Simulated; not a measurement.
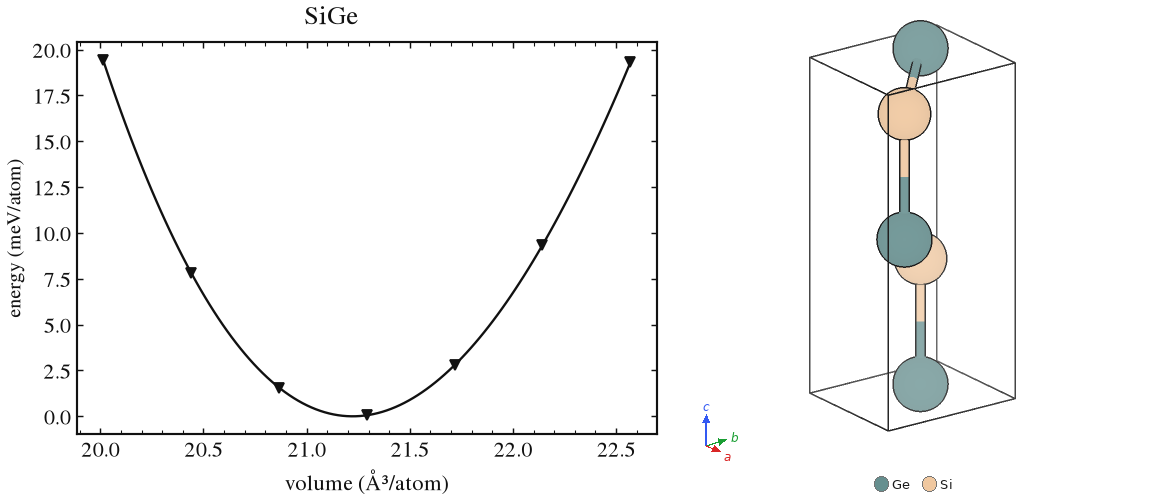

Plotted: energy against volume for SiGe, space group P6_3mc (No. 186). The conventional cell is drawn beside the plot.

Cell as given: a = 3.904 Å, b = 3.904 Å, c = 6.451 Å, α = 90.00°, β = 90.00°, γ = 120.00°; 4 atoms.

Calculation: plane-wave DFT, no spin polarisation; energies at scaled volumes of the given cell, shape and fractions fixed, counted from the fit's minimum, third-order Birch-Murnaghan fit. Level: PBEsol.

k mesh 8×8×4; occupations Fermi–Dirac; smearing width 0.05 eV; potentials built-in PAW; wave cutoff 420 eV; density cutoff 1680 eV.

This calculation gives: equilibrium volume 21.22 Å³/atom and bulk modulus 81.1 GPa.

Now the level changes from PBEsol to r2SCAN. The second calculation uses wave cutoff 500.0 eV. What happens?

The equilibrium volume rises from 21.22 to 21.30 Å³/atom (+0.4 %) and the bulk modulus rises from 81.1 to 84.4 GPa (+4.1 %).

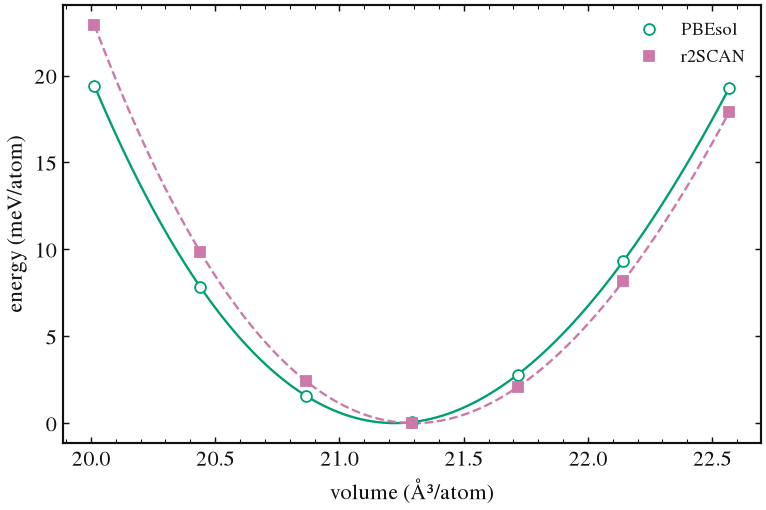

The two results together.

For both, limits of the calculation: the atomic fractions, and in a volume scan the shape, are frozen while scaling, which makes layered, chain and framework solids too stiff.

V0 and the bulk modulus come from third-order Birch–Murnaghan fits.

Wall time of the runs with 4 atoms in the input: PBEsol single point (7 runs), 2.8 to 4.9 s each; r2SCAN single point (6 runs), 6 to 8.8 s each; PBEsol equation of state, 24 s; r2SCAN equation of state, 46 s. They ran on one thread of Intel Xeon at 2.3 GHz. The times give a sense of scale, and aren't a controlled comparison. The hosts were shared, so the times are rough. The program was a development build.
